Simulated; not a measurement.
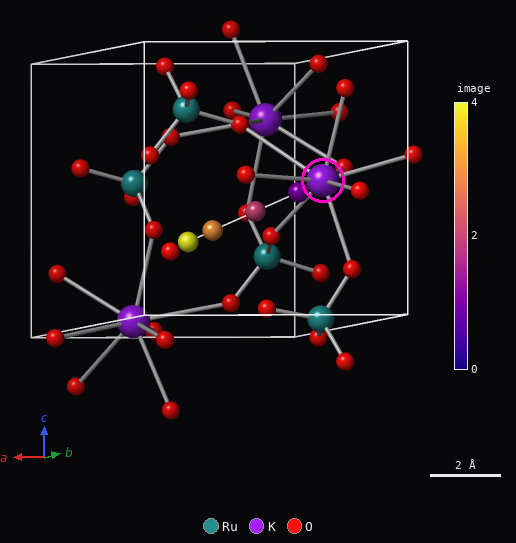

NEB run on a defect cell of composition K₃Ru₄O₁₆ with a K vacancy (23 atoms in the cell). Images are numbered from 0 (start) to 4 (end). The start is drawn whole; smaller spheres mark the moving atoms (K) in the later images, joined by lines and coloured by the number of the image. Style: ball-and-stick. Shown: the reduced simulation cell (origin moved), from a free direction. The moving atom is ringed, with any periodic copies. Lengths and directions refer to the drawn axes. Bonds to atoms that aren't drawn are left out.

Computed with an electronic-structure code, DFT, PAW plane waves, LDA. Set-up: plane-wave cutoff 420 eV; k-point mesh 3 × 3 × 2; Fermi-Dirac smearing 0.1 eV; 3 movable images; climbing image; force threshold 0.1 eV/Å; iteration limit 40.

Describe the path and its energy.

Answer. It is a vacancy jump: a nearby atom moves into the empty site and leaves its own site empty. A K atom travels furthest, 4.29 Å from end to end, along [2 0 −1], on a path that bends up to 0.08 Å away from the straight line. At the highest image its nearest neighbour (O) is 2.52 Å away, against 2.72 Å at the start, and the surrounding atoms stand up to 0.72 Å off the mean of their end positions. The barrier is about 0.58 eV in both directions, with image 2 at the top; the ends have the same energy. The band converged in 8 iterations. The largest component of the band force went from 5.2 to 0.085 eV/Å. The climbing image converged on the top of the path. Its curvatures weren't checked. The force threshold of 0.1 eV/Å is loose, so the barrier is approximate.

Limits of the set-up: the cell has an odd number of electrons but was run without spin polarisation; the periodic images lie only 7.6 Å apart, so the values are limited by the cell's size.

The run behind this (23 atoms in its input) took 8.7 min on 4 threads of Intel Xeon Platinum 8375C (Ice Lake), with a peak memory of 2.2 GiB. The command was `dft run input.yaml --threads 4 --pin off --max-ram 8192MiB --backend cpu --events-out ev --progress --plain --runs-dir out`. The host was shared, and the program was a development build.
